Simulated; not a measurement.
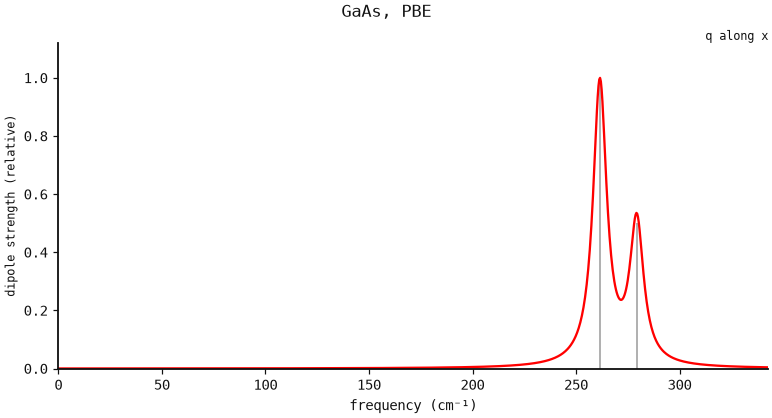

Plotted: polar optical modes, transverse and longitudinal, approaching the zone centre along x for GaAs, space group F-43m (No. 216). Lines are broadened by Lorentzians of 8 cm⁻¹ full width; the spectrum is scaled to its strongest line.

Structure:
```xyz
2
Lattice="0.0000 2.8435 2.8435 2.8435 0.0000 2.8435 2.8435 2.8435 0.0000" Properties=species:S:1:pos:R:3 pbc="T T T"
Ga    0.0000    0.0000    0.0000
As    4.2652    4.2652    4.2652
```

Calculation: optical phonons of an insulator on the approach to the zone centre along x, y and z with the field of polar modes, imaginary frequencies are negative; plane waves with PAW datasets. Level: PBE, no spin polarisation.

- wave cutoff: 420 eV
- k mesh: 12×12×12
- occupations: fixed
- pressure: 2 GPa

Q: Which of the stronger lines are transverse and which longitudinal?

A: The transverse (TO, twofold) lines lie at 261.5 and the longitudinal (LO) ones at 279.3 cm⁻¹, the same along x, y and z by the cubic symmetry.

Keep in mind: a crossing between the sampled k points may be missed; response not fully shown to be converged on the k mesh.

The PBE phonon run behind this took 3.6 min of wall time on one thread of Arm Neoverse V2, with a peak memory of 1.4 GiB. The command was `dft run input.yaml --threads 1 --pin off --max-ram 3072MiB --backend cpu --events-out ev --progress --plain --runs-dir out`. The host was shared, and the program was a development build.
